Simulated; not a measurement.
Consider Si₈BMo₄ (slab).

Input

```
crystal:
  lattice:
    - [4.5114405016, 0.0, 0.0]
    - [-2.2557202508, 3.9106920069, 0.0]
    - [0.0, 0.0, 25.7671607523]
  atoms:
    - { symbol: Si, position: [0.1649403353, 0.3298806706, 0.329877245] }
    - { symbol: Si, position: [0.8350596647, 0.6701193294, 0.329877245] }
    - { symbol: Mo, position: [0.5, 0.0, 0.329877245] }
    - { symbol: Si, position: [0.6649403353, 0.3298806706, 0.4174196899] }
    - { symbol: Si, position: [0.3350596647, 0.6701193294, 0.4174196899] }
    - { symbol: Mo, position: [0.0, 0.0, 0.4174196899] }
    - { symbol: Si, position: [0.1647593328, 0.3295186656, 0.5058003902] }
    - { symbol: Si, position: [0.8352406672, 0.6704813344, 0.5058003902] }
    - { symbol: Mo, position: [0.5, 0.0, 0.5039821494] }
    - { symbol: Si, position: [0.6626284247, 0.3252568493, 0.5924683851] }
    - { symbol: Si, position: [0.3373715753, 0.6747431507, 0.5924683851] }
    - { symbol: Mo, position: [0.0, 0.0, 0.588736513] }
    - { symbol: B, position: [0.3373715753, 0.6747431507, 0.6685341969] }
basis:
  ecutwfc: 420
kpoints:
  mp_grid: { grid: [9, 9, 1] }
hamiltonian:
  xc: pbesol
scf:
  occupations: { method: gaussian, width: 0.1 }
output:
  forces: true
  eigenvalues: true
  write_density: true
  write_potential: true
  elf: true
  volumetric_format: npy
relax:
  adjacent_minimum: "off"
  f_tol: 0.03
  max_steps: 70
  constraints: [{ sites: [0, 1, 2, 3, 4, 5] }]
efield:
  axis: 3
  dipole_correction: true
  ramp_width: 0.04
```

Run with:

```sh
dft run input.yaml --threads 1 --pin off --max-ram 2560MiB --backend cpu --events-out ev --progress --plain --runs-dir out
```

The fields are those of the run's last geometry, not of the input's.

Relaxed with some atoms or directions held in place (force components of up to 1.3 eV/Å remain); computed without spin polarisation.

Computed with DFT PBEsol, scalar-relativistic, plane waves, PAW.

What can the converged valence pseudo-density and electron localisation function tell about the bonding?

Si–B (1.88 Å): ρ is about 0.76 e/Å³ halfway; the ELF peaks at about 0.85 between the atoms.
Si–Mo (2.45 Å): ρ is about 0.52 e/Å³ halfway; the ELF peaks at about 0.80 in the valence shell of Si, 0.8 Å from its nucleus, and is about 0.40 at the midpoint.
Si–Si (2.46 Å): ρ is about 0.4 e/Å³ halfway; the ELF peaks at about 0.70 between the atoms.

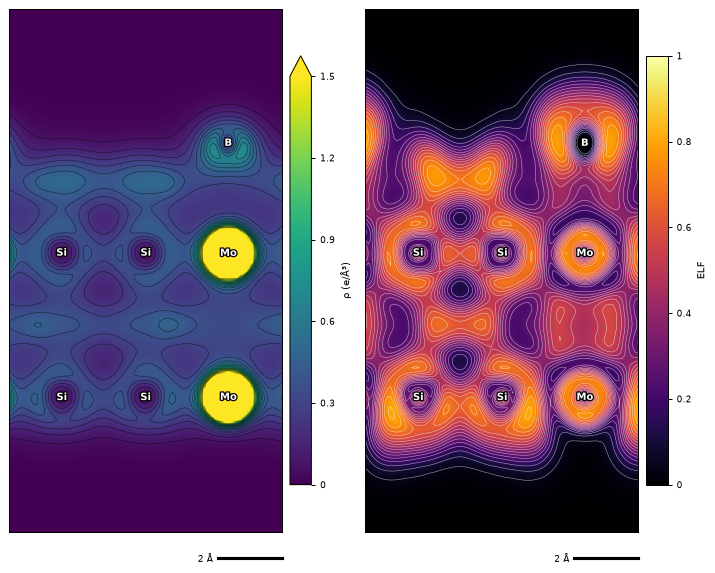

Computed valence pseudo-density and electron localisation function on the (110) plane of the calculation cell, a cut from vacuum to vacuum, in this order. 

Core electrons are frozen (PAW), and the valence fields are smoothed inside the atomic spheres.

The PBEsol relaxation behind this (13 atoms in its input) needed 16 min (wall time) on one thread of Intel Xeon Platinum 8375C (Ice Lake), with a peak memory of 0.94 GiB. The host was shared, so the time is rough. The program was a development build.
